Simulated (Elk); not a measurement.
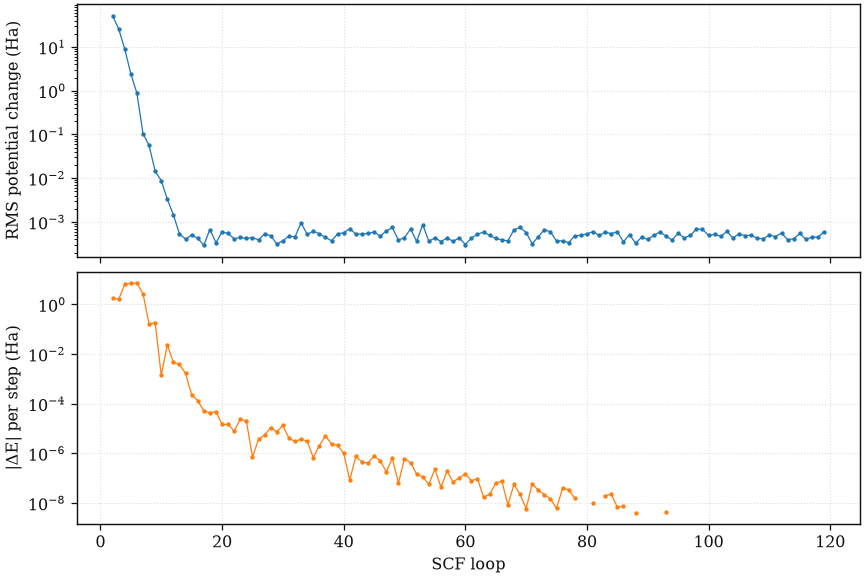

Plot: SCF loops of a calculation: RMS potential change, step-to-step change of the total energy. The run: MnS (Fm-3m, 2 atoms in the cell), by DFT, PBE, all-electron APW+lo, Dirac cores, scalar-relativistic bands in Elk 11.2.3, patched build; R·Gmax 8, smearing of 0.054 eV, 11×11×11 k-mesh, collinear spins. Setting under test: finite nucleus. Energy differences below 3 × 10⁻⁹ Ha aren't drawn. The target for the potential change is 10⁻⁶ Ha, and the program also tests an averaged energy change.

Not converged after 120 loops. The potential change stalls around 5 × 10⁻⁴ from about step 13 on. The potential change starts near 50 and ends near 6 × 10⁻⁴ Ha.

Run time: the Elk run behind this (2 atoms in its input) lasted 8 min of wall time on one thread (processor not recorded).
